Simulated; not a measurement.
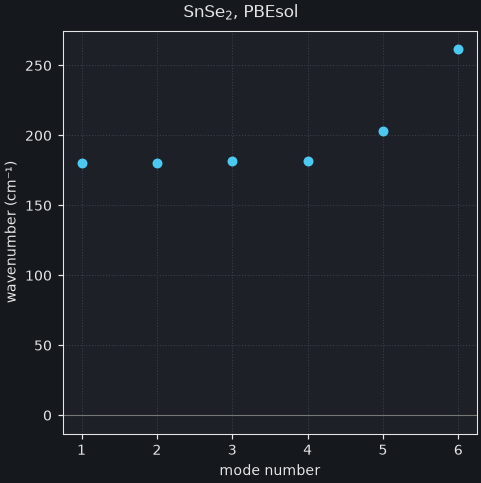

Zone-centre optical phonon frequencies (the three acoustic modes are left out) for SnSe₂, space group P-3m1 (No. 164).

No frequency is imaginary, so the structure is stable to these displacements (zone-boundary modes weren't tested here). The highest mode lies at 261.8 cm⁻¹. The optical modes lie at 180.6 (×2), 182.0 (×2), 203.3, 261.8 cm⁻¹.

Computed with an electronic-structure code: harmonic phonon frequencies at the zone centre with atoms at rest in the given cell, without the long-range term of polar modes, the three translations left out, imaginary frequencies are negative; plane waves with PAW datasets, Γ-centred k mesh. Level: PBEsol, no spin polarisation.

wave cutoff 420 eV; k mesh 12×12×8; occupations Fermi–Dirac; smearing width 0.15 eV; pressure 22 GPa; phonon method linear response.

Structure:
```
Sn Se
1.0
     3.60730    0.00000    0.00000
    -1.80365    3.12401    0.00000
     0.00000    0.00000    5.15173
Sn Se
1 2
Direct
  0.00000 0.00000 0.00000
  0.33333 0.66667 0.30929
  0.66667 0.33333 0.69071
```

Limits of the calculation: metal sensitive to the k mesh.

Input file:
```
crystal:
  lattice:
    - [3.6072995492, 0.0, 0.0]
    - [-1.8036497746, 3.1240130487, 0.0]
    - [0.0, 0.0, 5.1517337406]
  atoms:
    - { symbol: Sn, position: [0.0, 0.0, 0.0] }
    - { symbol: Se, position: [0.3333333333, 0.6666666667, 0.3092928001] }
    - { symbol: Se, position: [0.6666666667, 0.3333333333, 0.6907071999] }
basis:
  ecutwfc: 420
kpoints:
  mp_grid: { grid: [12, 12, 8] }
hamiltonian:
  xc: pbesol
scf:
  occupations: { method: fermi_dirac, width: 0.15 }
output:
  eigenvalues: true
phonons:
  method: dfpt
  eigenvectors: true
```

Run as:
```bash
dft run input.yaml --threads 1 --pin off --max-ram 3072MiB --backend cpu --events-out ev --progress --plain --runs-dir out
```

Time and hardware: the PBEsol phonon run behind this took 3.7 min of wall time on one thread of Intel Xeon Platinum 8259CL (Skylake/Cascade Lake), with a peak memory of 1.9 GiB. The host was shared with other jobs. The program was a development build.
